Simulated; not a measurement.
System: Hf₂N₂O, space group Cc (No. 9).

Input of the run:
```
crystal:
  lattice:
    - [4.656960634, -2.7476531704, 0.0029730874]
    - [4.656960634, 2.7476531704, 0.0029730874]
    - [-3.1953736828, 0.0, 4.8472272438]
  atoms:
    - { symbol: Hf, position: [0.6703576096, 0.1343101205, 0.427027507] }
    - { symbol: Hf, position: [0.8496845955, 0.3711264935, 0.0708038912] }
    - { symbol: Hf, position: [0.1343101205, 0.6703576096, 0.927027507] }
    - { symbol: Hf, position: [0.3711264935, 0.8496845955, 0.5708038912] }
    - { symbol: "N", position: [0.0405788656, 0.9490388613, 0.7353763785] }
    - { symbol: "N", position: [0.9490388613, 0.0405788656, 0.2353763785] }
    - { symbol: "N", position: [0.5453108456, 0.7457372524, 0.2530550971] }
    - { symbol: "N", position: [0.7457372524, 0.5453108456, 0.7530550971] }
    - { symbol: O, position: [0.2516840388, 0.4421693173, 0.2637361263] }
    - { symbol: O, position: [0.4421693173, 0.2516840388, 0.7637361263] }
kpoints:
  mp_grid: { grid: [4, 4, 4] }
hamiltonian:
  xc: pbesol
scf:
  occupations: { method: fixed }
phonons:
  method: dfpt
  dielectric: true
  qpoints: [[0, 0, 0]]
  rigid_motions: translations
```

Command:
```bash
dft run input.yaml --threads 4 --pin off --max-ram 6451MiB --backend cpu --events-out ev --progress --plain --runs-dir out
```

Method: Born effective charges by linear response at the zone centre, in units of the proton charge, Cartesian axes of the given cell; DFT, PBEsol, plane waves, PAW. Level: PBEsol, no spin polarisation.

| setting | value |
| --- | --- |
| periodic directions | 3 |
| potentials | PAW |
| wave cutoff | 420 eV |
| k mesh | 4×4×4 |

What does the calculation give for the mean Born effective charge of each atom? The cases: Hf 1; Hf 2; Hf 3; Hf 4; N 1; N 2; N 3; N 4; O 1; O 2.

Hf 2 and Hf 4 share the largest size, 5.41 e, and the charges add up to 0.00 e. Hf 2 and Hf 4 are equally anisotropic; for Hf 2: its diagonal components run from 4.91 to 5.82 e.

```
atom  mean Born effective charge (e)  Born charge xx (e)  Born charge zz (e)
Hf 1                            5.18               5.356               4.900
Hf 2                            5.41               5.518               4.906
Hf 3                            5.18               5.356               4.900
Hf 4                            5.41               5.518               4.906
 N 1                           -3.70              -3.653              -3.529
 N 2                           -3.70              -3.653              -3.529
 N 3                           -3.83              -3.974              -3.627
 N 4                           -3.83              -3.974              -3.627
 O 1                           -3.07              -3.247              -2.650
 O 2                           -3.07              -3.247              -2.650
```

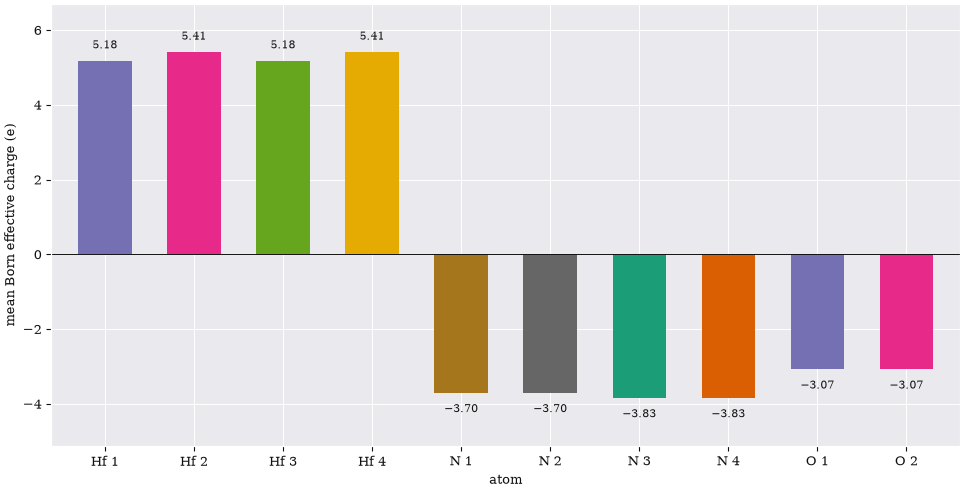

Cost: the PBEsol phonon run behind this took 2.4 min of wall time on 4 threads of AMD EPYC 9R45 (Zen 5), with a peak memory of 3.3 GiB. The host was shared, so the time is rough. The program was a development build.
